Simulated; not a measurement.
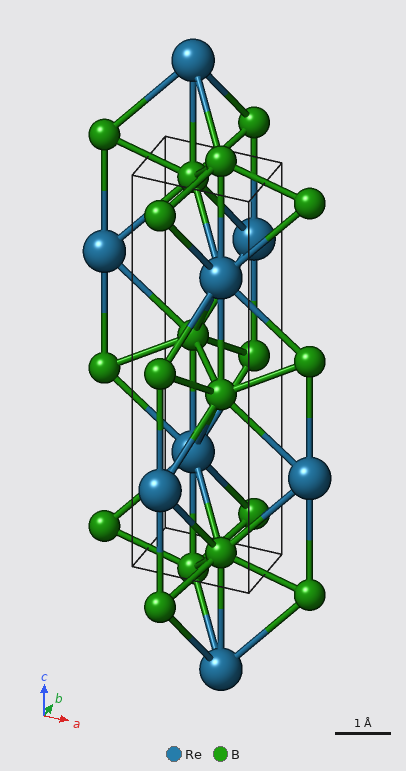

View slightly off an axis, drawn as a ball-and-stick model. The wireframe shows the conventional unit cell. Atoms of adjacent cells appear where they bond to atoms in the box. Cell: a = 2.90 Å, b = 2.90 Å, c = 7.46 Å, α = 90.00°, β = 90.00°, γ = 120.00°.

It goes back to a structure as deposited in the Crystallography Open Database. Earlier steps of the study, as a rule a relaxation of our own, may have changed the cell and positions, so they can lie some per cent off the listed ones. It was run through an electronic-structure code as a DFT input.

Q: In words:

A: The solid is ReB$_{2}$. It belongs to space group P6_3/mmc (No. 194) and has a primitive hexagonal lattice. Atoms per cell: 6 (2 Re, 4 B). Re bonds to eight B at about 2.2 Å. B is linked to four Re and three B (about 2.2 Å to Re, 1.8 Å to B). Some metal-metal contacts may not be counted. The bonds build a three-dimensional framework.

The numbers come from DFT r2SCAN, scalar-relativistic, plane waves, PAW, using 500 eV cutoff, a 12×12×6 mesh of k-points, Gaussian smearing of 0.1 eV, no spin polarisation.

Q: What is the electronic character?

A: No gap: in this calculation bands cross the Fermi level.

Q: What are the atomic charges by Bader's partition?

A: Re +0.55 e; B -0.27 e.

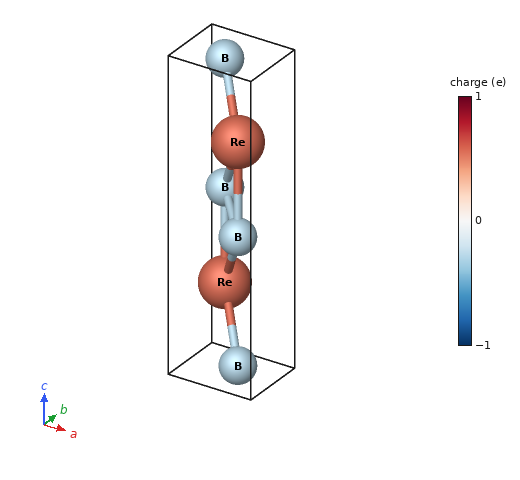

The atoms coloured by those charges. The run's cell of 6 atoms is drawn.

Q: Are forces and stress small enough to call this relaxed?

A: Yes. All forces vanish to within 0.01 eV/Å. The pressure is 0.0 GPa, close to zero.

A run of the r2SCAN single point behind this (6 atoms in its input) needed 2 min of wall time on one thread of Arm Neoverse V2. Command: `dft run input.yaml --threads 1 --pin off --max-ram 2560MiB --backend cpu --events-out ev --progress --plain --runs-dir out`. The host was shared with other jobs. The program was a development build.
